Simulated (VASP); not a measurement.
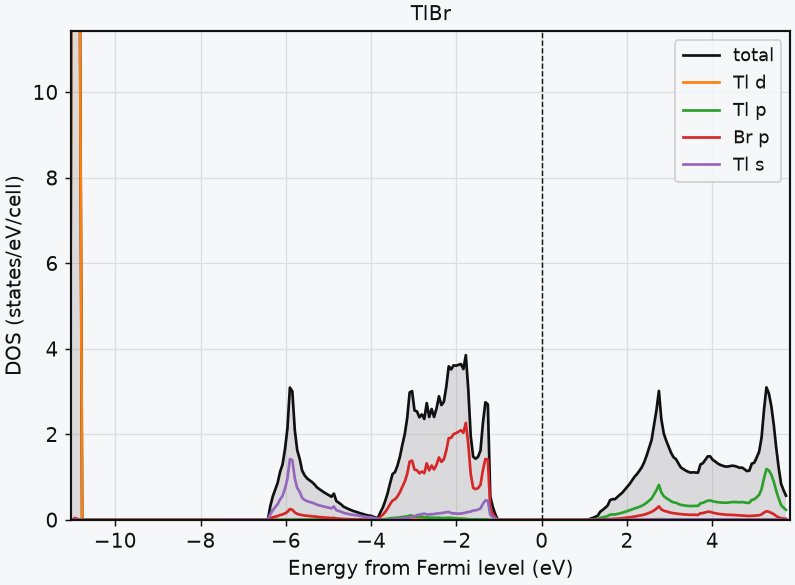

Write a caption that states what the plot shows.

Density of states of CsCl-type TlBr, space group Pm-3m, 2 atoms in the cell (cubic a = 3.992 Å). Method: PBE, VASP PAW PBE potentials, release 64 (Tl_d, Br), no spin polarisation, no spin-orbit coupling, 7×7×7 k mesh in the self-consistent step, 520 eV cutoff, Gaussian smearing of 0.029 eV (VASP). Energies are counted from the Fermi level. The partial curves are projected inside the PAW spheres; the rest of the total lies in parts that aren't drawn and between the spheres.

There is a gap; over the k points computed it is 2.07 eV. By projected weight, the top eV of the valence band is Br p (83 %) and Tl s (15 %).

The density of states was taken on a 11×11×11 mesh with the tetrahedron method. Spin-orbit coupling is left out, which matters for Tl and Br. The cell was derived from a database entry in an earlier step, so it needn't be the measured one.

Timing: the VASP run behind this (2 atoms in its input) took 30 s of wall time on one MPI rank of Intel Xeon 6975P-C (Granite Rapids). Command: `mpirun -np 1 vasp_std > vasp.out`. The host was shared, so the time is rough.
